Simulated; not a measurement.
A point defect in LiCl. A set of calculations on one system.

Supercell: a = 9.31 Å, b = 9.31 Å, c = 13.38 Å, α = 108.93°, β = 108.93°, γ = 93.84°.

All numbers below come from DFT PBE, scalar-relativistic, plane waves, PAW.

Core electrons are frozen (PAW), so the maps are meaningful between the atoms, not at the nuclei.

Part 1: The defect

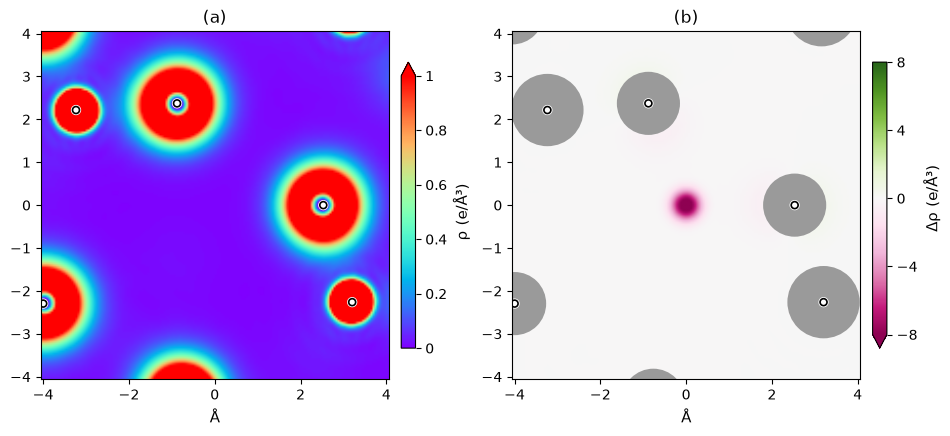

A point defect in LiCl, in a 48-site supercell (relaxed): (a) valence pseudo-density and (b) its difference from the perfect crystal, on a plane through the defect site (centre) and two of its neighbours; periodic copies of the defect may show near the edges. Circles mark nuclei; grey discs cover the cores in (b).

Host space group P6_3mc; k mesh 2×2×2, Gaussian smearing of 0.05 eV; spin-polarised. The host cell comes from a database of computed structures, not from a measurement. Periodic copies of the defect are only 9.3 Å apart, so its states may overlap. The defect started at one place with small seeded moments; other sites and spin states weren't tried.

Which defect is it: a lithium vacancy, interstitial Li or interstitial H?

A lithium vacancy: the site holds no atom, and the density that its bonds or shells gave is missing. Counted by group (filled d shells left out), the cell holds 1 valence electron fewer than the perfect one.

Part 2: Spin

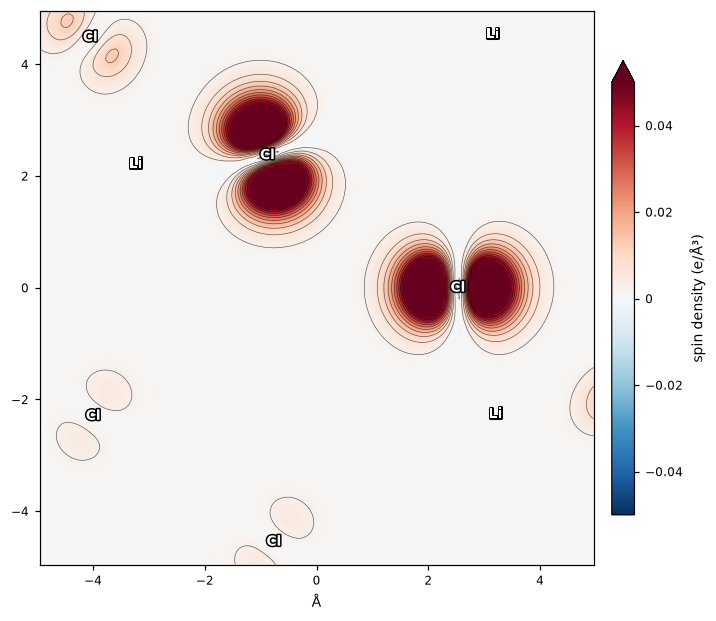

A lithium vacancy in LiCl (48-site supercell, relaxed). Spin density (up less down): a map on a plane through the defect site (centre) and two of its neighbours; periodic copies of the defect may show near the edges.

What does the spin density show?

The supercell carries 1.0 μB. The unpaired spin is localised: about 65 % of it stands above the even share that like atoms far from the site hold, and about 75 % lies on the four atoms within 2.6 Å of the site, out of 47. The largest shares are on four Cl atoms 2.6 Å from the site (75 % together). Shares are sums over atomic cells sized by the Bader volumes. Semilocal functionals tend to spread such a state over equivalent atoms; it may sit on fewer of them in truth. Semilocal functionals spread out holes in oxides and halides, where they can trap themselves on one or two anions.

Part 3: Changing the charge

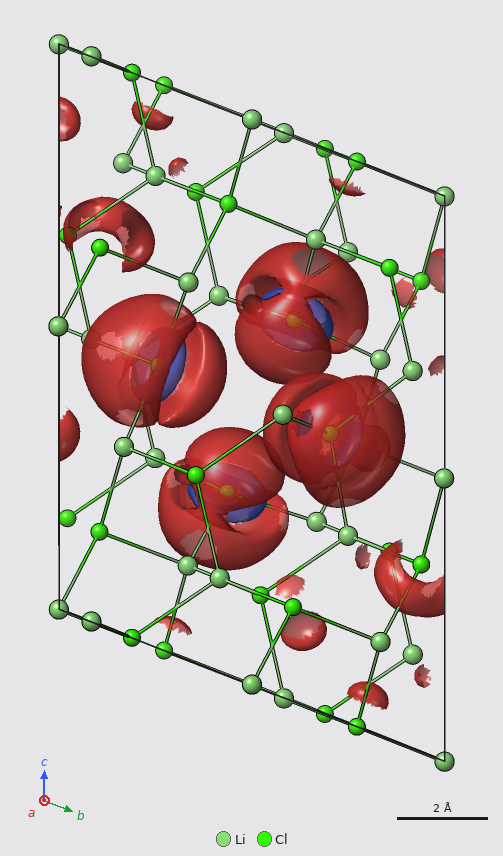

A lithium vacancy in LiCl (48-site supercell, charge −1 at the neutral defect's positions). Change of density from the neutral defect, for each electron added, positive where density is gained: red surfaces at +0.004 and blue ones at −0.004 1/Å³, in the supercell (defect at the centre) seen along the a axis (the regions close to the nuclei are left out). Cores are masked to 0.8 Å (Li) and 0.7 Å (Cl).

Host space group P6_3mc; k mesh 2×2×2, Gaussian smearing of 0.05 eV; spin-polarised; the charge is compensated by a uniform background, with no correction for the cell's size. The host cell comes from a database of computed structures, not from a measurement. Periodic copies of the defect are only 9.3 Å apart, so its states may overlap. The defect started at one place with small seeded moments; other sites and spin states weren't tried.

Does the defect hold the charge?

The map is the change of the whole density, so it holds the host's screening as well as the carrier: about 45 % of it stands above the even share that like atoms far from the site hold, and about 60 % lies on the four atoms within 2.6 Å of the site, out of 47. The largest shares are on four Cl atoms 2.6 Å from the site (60 % together).
- Shares are sums over atomic cells sized by the Bader volumes.
- The moment goes from 1.0 to 0.0 μB.
- The moment changes by about one μB, so the electron added is of one spin; this alone doesn't say whether it belongs to the defect or to a host band.
- The neutral cell has no gap at its Fermi level: its highest electrons sit in a partly filled band, so moments needn't be whole; PBE's narrow gaps, its spreading of carriers and the small cell can add to this.

Run times: 4 timed runs behind this (inputs of 47 to 48 atoms) needed 11 s to 4.2 min of wall time each, on 4 threads of Arm Neoverse V1. Launch command: `dft run input.yaml --threads 4 --pin off --max-ram 10240MiB --backend cpu --events-out ev --progress --plain --runs-dir out`. The machines were shared, and the program was a development build.
